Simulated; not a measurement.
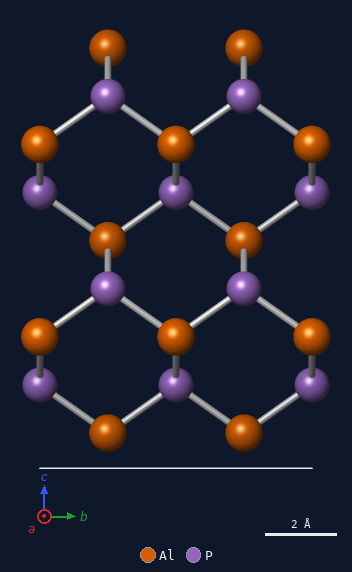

A slab of composition Al5P4 (cut from the F-43m phase), before the relaxation. A ball-and-stick model of the 2 × 2 repeat of the cell, outlined in the plane, without the vacuum, seen along the a axis.

Case: (1 0 0) slab, atoms relaxed. The slab is the (1 0 0) face of AlP.

Level of theory: DFT PBEsol, scalar-relativistic, plane waves, PAW.

Input
```yaml
crystal:
  lattice:
    - [3.8681183919, 0.0, 0.0]
    - [0.0, 3.8681183919, 0.0]
    - [0.0, 0.0, 25.9406909813]
  atoms:
    - { symbol: Al, position: [0.5, 0.5, 0.2891210572] }
    - { symbol: P, position: [0.5, 0.0, 0.3418407929] }
    - { symbol: Al, position: [0.0, 0.0, 0.3945605286] }
    - { symbol: P, position: [0.0, 0.5, 0.4472802643] }
    - { symbol: Al, position: [0.5, 0.5, 0.5] }
    - { symbol: P, position: [0.5, 0.0, 0.5527197357] }
    - { symbol: Al, position: [0.0, 0.0, 0.6054394714] }
    - { symbol: P, position: [0.0, 0.5, 0.6581592071] }
    - { symbol: Al, position: [0.5, 0.5, 0.7108789428] }
basis:
  ecutwfc: 420
kpoints:
  mp_grid: { grid: [7, 7, 1] }
hamiltonian:
  xc: pbesol
scf:
  occupations: { method: gaussian, width: 0.05 }
output:
  forces: true
  eigenvalues: true
  write_density: true
  write_potential: true
  elf: true
  volumetric_format: npy
relax:
  adjacent_minimum: "off"
  f_tol: 0.02
  max_steps: 60
efield:
  axis: 3
  dipole_correction: true
  ramp_width: 0.04
```

Launched with:
```bash
dft run input.yaml --threads 1 --pin off --max-ram 2560MiB --backend cpu --events-out ev --progress --plain --runs-dir out
```

> Where does the relaxation end?

The energy falls by 17.0 meV per cell of the calculation in 3 geometry steps. Largest force component: 0.27 eV/Å at the start, 0.0019 eV/Å at the end. The largest moves relative to the structure's centre, 0.061 Å, are those of Al1 and Al9. Al1 goes along the normal (−c). By element the largest moves are Al 0.061 Å, P 0.003 Å. The cell stays as it was. Near-neighbour distances that change, for instance: Al1–P2 2.369 → 2.402 Å. Among the angles between lasting bonds that change: Al9–P8–Al9 109.5° → 107.2°, P8–Al9–P8 109.5° → 107.2°. The run took 83 s on 1 thread of Arm Neoverse V2 (shared host), peak memory 0.52 GiB.

The end point in the same view:

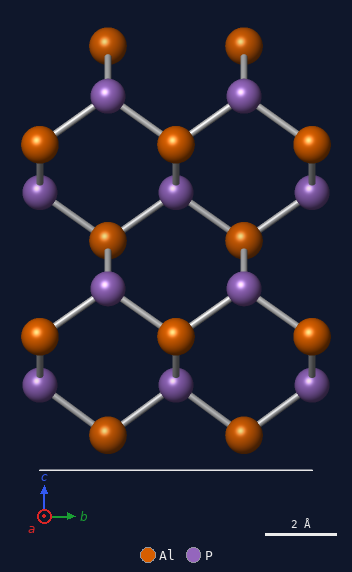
